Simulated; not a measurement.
System: Mo4H4CSe8 (slab).

```
CELL_PARAMETERS angstrom
6.56537 0.00000 0.00000
-3.28269 5.68578 0.00000
0.00000 0.00000 23.14629
ATOMIC_POSITIONS crystal
Se 0.66667 0.33333 0.34563
Se 0.66667 0.83333 0.34563
Se 0.16667 0.33333 0.34563
Se 0.16667 0.83333 0.34563
Mo 0.50005 0.49997 0.41801
Mo 0.50000 0.99999 0.41803
Mo 0.99993 0.49995 0.41803
Mo 0.00008 0.00009 0.41790
Se 0.66660 0.33326 0.49046
Se 0.66726 0.83352 0.49024
Se 0.16661 0.33319 0.49038
Se 0.16633 0.83343 0.49031
C 0.43995 0.78461 0.63758
H 0.33632 0.61782 0.61448
H 0.37342 0.76714 0.68177
H 0.62485 0.82990 0.63867
H 0.42511 0.92353 0.61502
```

Computed without spin polarisation.

Method: DFT PBE+D3(BJ), scalar-relativistic, plane waves, PAW.

What can the converged valence pseudo-density and electron localisation function tell about the bonding?

Mo–Se (2.53 Å): the density is about 0.53 e/Å³ at the midpoint; the ELF is about 0.50 at the midpoint.

Does the calculation make it a metal, or give it a gap?

It is gapped, with a Kohn–Sham gap of 1.6 eV on the k-point mesh, an upper bound to the gap of this method.

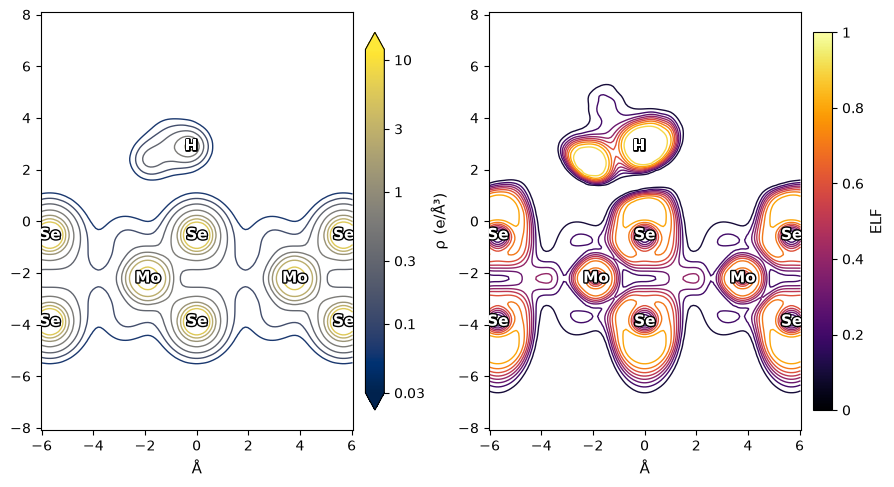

Computed valence pseudo-density and electron localisation function on the (110) plane of the calculation cell, a cut from vacuum to vacuum, in this order. Atoms just off the plane (C, 0.9 Å away and H, 0.5 Å away) can leave unmarked features too.

The PBE+D3(BJ) relaxation behind this (17 atoms in its input) needed 5.6 min of wall time on 4 threads of Arm Neoverse V1, with a peak memory of 2.2 GiB. The command was `dft run input.yaml --threads 4 --pin off --max-ram 10240MiB --backend cpu --events-out ev --progress --plain --runs-dir out`. The host was shared with other jobs. The program was a development build.
